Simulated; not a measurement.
## Single-point calculation, with input and output: TiO2 (part 2 of 2)

TiO2 (Pbcn, 12 atoms in the cell); DFT, PBE+U, PAW, plane waves, scalar-relativistic, Ueff = 6.6 eV on Ti d, spin-polarised; cutoff 420 eV, 4×3×4 k-mesh, Fermi–Dirac smearing of 0.1 eV, collinear spins. The structure derives from an entry of the Crystallography Open Database. It belongs to a series of runs on one base structure; here: parallel moments, plain SCF.

Geometry of the input (Å; fractional positions):
```
4.5318  0.0000  0.0000
0.0000  5.5019  0.0000
0.0000  0.0000  4.9063
Ti 0.0000  0.1704  0.2500
Ti 0.5000  0.3296  0.7500
Ti 0.0000  0.8296  0.7500
Ti 0.5000  0.6704  0.2500
O  0.2716  0.3814  0.4142
O  0.2284  0.1186  0.9142
O  0.7716  0.1186  0.5858
O  0.7284  0.3814  0.0858
O  0.7284  0.6186  0.5858
O  0.7716  0.8814  0.0858
O  0.2284  0.8814  0.4142
O  0.2716  0.6186  0.9142
```

## Output, continued
```
--- Per-component energies (eV) ---
  E_band       = -748.892172
  E_kinetic    = 2499.095779
  E_local      = -5944.380805  (includes V_loc(G=0)·N_el)
  E_nonlocal   = 384.679374
  E_hartree    = 2247.495567
  E_xc         = -988.851956
  E_vxc        = -1252.433283  (∫ρ·V_xc dr)
  E_hubbard    = 20.133776  (on-site DFT+U / exact-exchange correction)
  E_vhub       = 14.133741  (the Hubbard potential's part of the band-sum identity)
  E_paw        = -5440.290635  (= ΣΔE_a)
  E_vpaw       = -944.999790  (= ΣTr[D̂ρ^β])
  E_aug_tail   = 0.020444  (compensation charges beyond the density's cutoff)
  E_ewald      = -7311.037836
  E_smearing   = -0.000000  (= −TS)
  E_closure    = -0.000000  (closes the sum)
  Σ components = -14533.136293   (vs F -14533.136293, Δ=0.00e0)
--- Forces (eV/Å), atoms counted from 1 ---
  atom   1  Ti    -0.00000000    -0.36380722     0.00000000
  atom   2  Ti     0.00000000     0.36380722     0.00000000
  atom   3  Ti     0.00000000     0.36380722    -0.00000000
  atom   4  Ti    -0.00000000    -0.36380722    -0.00000000
  atom   5  O      0.21338785     0.35066840     0.27466871
  atom   6  O     -0.21338785    -0.35066840     0.27466871
  atom   7  O      0.21338785    -0.35066840    -0.27466871
  atom   8  O     -0.21338785     0.35066840    -0.27466871
  atom   9  O     -0.21338785    -0.35066840    -0.27466871
  atom  10  O      0.21338785     0.35066840    -0.27466871
  atom  11  O     -0.21338785     0.35066840     0.27466871
  atom  12  O      0.21338785    -0.35066840     0.27466871
  max |Σ_I F_I| component: 5.55e-17 eV/Å
--- Stress (GPa, compression-positive) ---
       12.252286       0.000000       0.000000
        0.000000      11.760565       0.000000
        0.000000       0.000000      12.933238
  P = ⅓ Tr σ = 12.3154 GPa (123.154 kbar)
--- Band table (eV; the first three rows and the last of 36) ---
  k-point 0 ↑: bands = ["-48.4966", "-48.4753", "-48.4636", "-48.4585", "-24.8422", "-24.7777", "-24.7261", "-24.7046", "-24.6908", "-24.6696", "-24.6612", "-24.6150", "-24.5987", "-24.5780", "-24.5663", "-24.5592", "-8.3903", "-6.9436", "-6.9007", "-6.6819", "-6.6107", "-6.5633", "-6.5224", "-6.4206", "4.6095", "4.9189", "5.1670", "5.3516", "5.5677", "5.7721", "5.8334", "6.1934", "6.2908", "6.5034", "6.8840", "7.0060", "7.3076", "7.3147", "7.3371", "7.7988", "7.9768", "8.0275", "8.7150", "9.0488", "9.1320", "9.3468", "9.6402", "9.6538", "13.1582", "13.1763", "13.2160", "13.2420", "13.3791", "13.5523", "13.7654", "13.8201", "14.2139", "14.3047", "14.3144", "14.5696", "14.7125", "15.0908"]
  k-point 1 ↑: bands = ["-48.4915", "-48.4729", "-48.4650", "-48.4639", "-24.8088", "-24.8017", "-24.7701", "-24.7057", "-24.6725", "-24.6338", "-24.6327", "-24.6049", "-24.6044", "-24.5986", "-24.5931", "-24.5660", "-8.1764", "-7.0929", "-6.8917", "-6.7658", "-6.5929", "-6.5444", "-6.5408", "-6.4539", "4.7160", "5.0145", "5.1734", "5.4459", "5.4680", "5.6053", "5.9173", "5.9860", "6.4698", "6.5434", "6.7706", "7.0662", "7.3034", "7.5497", "7.5565", "7.5810", "7.8703", "8.4118", "8.5363", "8.7032", "8.9402", "9.3634", "9.4512", "9.5813", "13.1265", "13.1994", "13.3373", "13.3555", "13.5123", "13.7201", "13.7650", "13.8677", "14.2944", "14.3578", "14.3884", "14.5707", "14.6171", "14.7927"]
  k-point 2 ↑: bands = ["-48.4780", "-48.4780", "-48.4685", "-48.4685", "-24.8106", "-24.8106", "-24.7308", "-24.7308", "-24.6485", "-24.6485", "-24.6133", "-24.6133", "-24.6127", "-24.6127", "-24.5817", "-24.5817", "-7.6351", "-7.6351", "-6.8498", "-6.8498", "-6.5428", "-6.5428", "-6.5147", "-6.5147", "4.7361", "4.7361", "5.3199", "5.3199", "5.7818", "5.7818", "6.1613", "6.1613", "6.5901", "6.5901", "6.9572", "6.9572", "6.9846", "6.9846", "7.4456", "7.4456", "8.0885", "8.0885", "8.6553", "8.6553", "9.2973", "9.2973", "9.3700", "9.3700", "13.0185", "13.0185", "13.5043", "13.5043", "13.8643", "13.8643", "14.0880", "14.0880", "14.1567", "14.1567", "14.2118", "14.2118", "14.7982", "14.7982"]
  k-point 17 ↓: bands = ["-48.4698", "-48.4698", "-48.4698", "-48.4698", "-24.7926", "-24.7926", "-24.7926", "-24.7926", "-24.6265", "-24.6265", "-24.6265", "-24.6265", "-24.5815", "-24.5815", "-24.5815", "-24.5815", "-7.1348", "-7.1348", "-7.1348", "-7.1348", "-6.6405", "-6.6405", "-6.6405", "-6.6405", "5.0906", "5.0906", "5.0906", "5.0906", "5.6671", "5.6671", "5.6671", "5.6671", "6.8025", "6.8025", "6.8025", "6.8025", "7.7220", "7.7220", "7.7220", "7.7220", "8.4305", "8.4305", "8.4305", "8.4305", "8.9332", "8.9332", "8.9332", "8.9332", "13.3292", "13.3292", "13.3292", "13.3292", "13.7584", "13.7584", "13.7584", "13.7584", "14.1973", "14.1973", "14.1973", "14.1973", "15.2795", "15.2795"]
Occupation matrices written to [file]
```

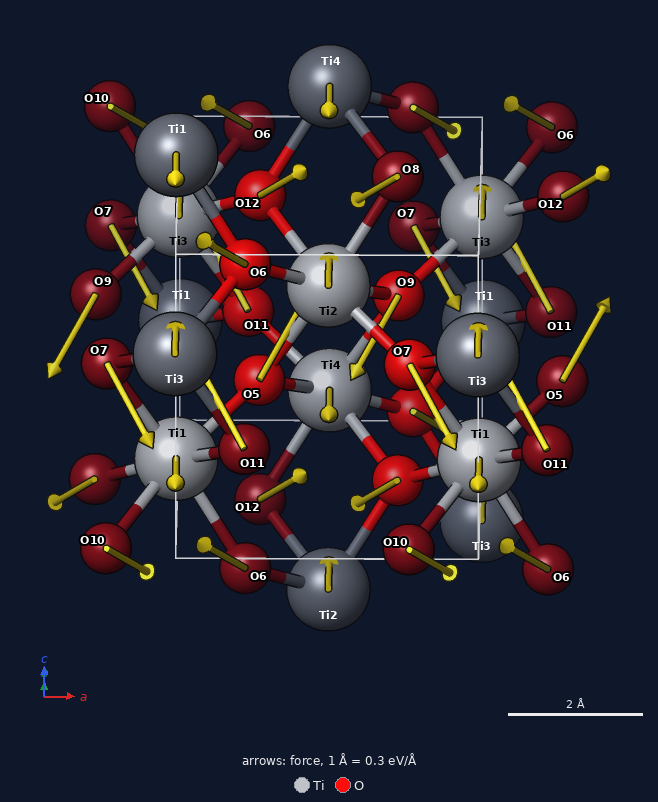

Fig. 1: Forces on the atoms as yellow arrows (ball-and-stick view of the cell of the calculation, seen at an oblique angle; neighbours outside the cell are drawn fainter; atoms are numbered from 1 in the order of the input). The largest act on all 8 O atoms (0.49 eV/Å); all 4 Ti atoms (0.36 eV/Å). The geometry is not a stationary point of this energy.

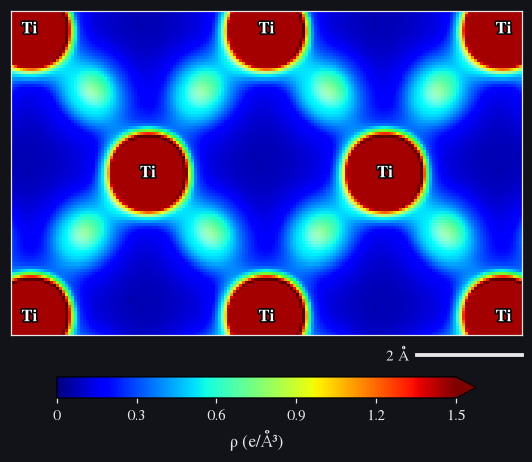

Fig. 2: Valence charge density (pseudo) on the (001) plane of the conventional cell. The plane passes through Ti nuclei. Away from the nuclei the density in this plane falls to 0.02 e/Å³ at its lowest. In a PAW calculation such maps are meaningful between the atoms, not at the nuclei.

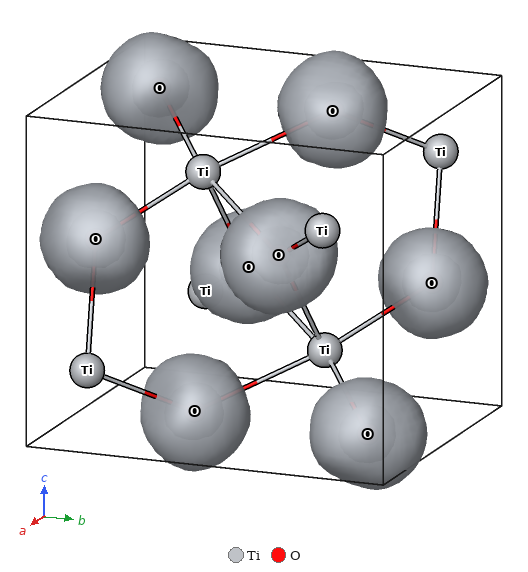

Fig. 3: Isosurface of the ELF at 0.75 (grey), seen slightly off an axis. Only the valence region is drawn (cores and ρ < 0.01 e/Å³ removed). Sticks mark near contacts. The outline is the cell set on symmetry axes. Profiles from the grid: Ti–O (1.87 Å): the ELF is about 0.25 at the midpoint. Ti–O (1.97 Å): the ELF is about 0.25 at the midpoint.

## Results in brief

| quantity | value |
| --- | --- |
| outcome | converged |
| space group (tolerance 0.01 Å) | Pbcn (60) |
| electrons treated | 96 |
| free energy | −14533.1363 eV |
| Fermi energy | 11.307 eV |
| net moment of the cell | 0.00 μB |
| integrated absolute moment | 0.00 μB |
| pressure | 12.32 GPa |
| largest force (length of the vector) | 0.494 eV/Å |
| wall time | 13 s (CPU time 44 s) |
| peak memory | 0.73 GiB |

## Notes

Warnings of the run: starting moments were lost or changed. The cell is under a pressure of 12.3 GPa at this level, so it is not at its volume of zero pressure.

Hardware used: 4 threads of Intel Xeon Platinum 8175M (Skylake/Cascade Lake). The host was shared with other jobs. The program was a development build.
